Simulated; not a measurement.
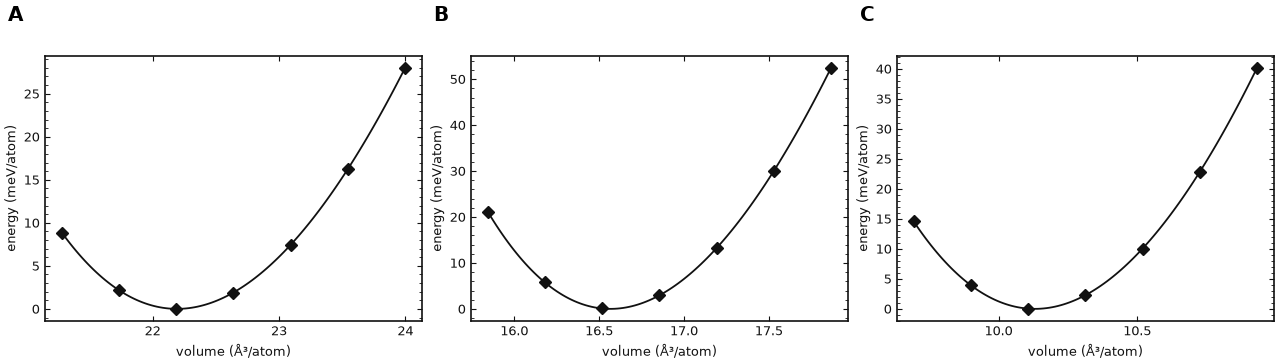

Each panel shows the energy against volume for one of these solids: Au, Fm-3m (No. 225); Ge, Fd-3m (No. 227); SiC, P6_3mc (No. 186).

Method: plane-wave DFT, no spin polarisation; energies at scaled volumes of the given cell, shape and fractions fixed, counted from the fit's minimum, third-order Birch-Murnaghan fit. Level: SVWN5.

Question: Match the panels to the solids.

Answer: A is Ge (energy from 0.02 meV/atom to 28.00 meV/atom, V0 22.19 Å³/atom, B0 70.3 GPa); B is Au (energy from 0.09 meV/atom to 52.44 meV/atom, V0 16.57 Å³/atom, B0 195 GPa); C is SiC (energy from 0.04 meV/atom to 40.12 meV/atom, V0 10.13 Å³/atom, B0 230 GPa).

For Au, limits of the calculation: spin-orbit coupling left out, heavy elements.

For SiC, limits of the calculation: the atomic fractions, and in a volume scan the shape, are frozen while scaling, which makes layered, chain and framework solids too stiff.

Run times: 3 timed runs behind this (SVWN5 equation of state) took 2.5 to 18 s of wall time each, on 2 threads of various Arm Neoverse and Intel Xeon processors. The hosts were shared, and the program was a development build.
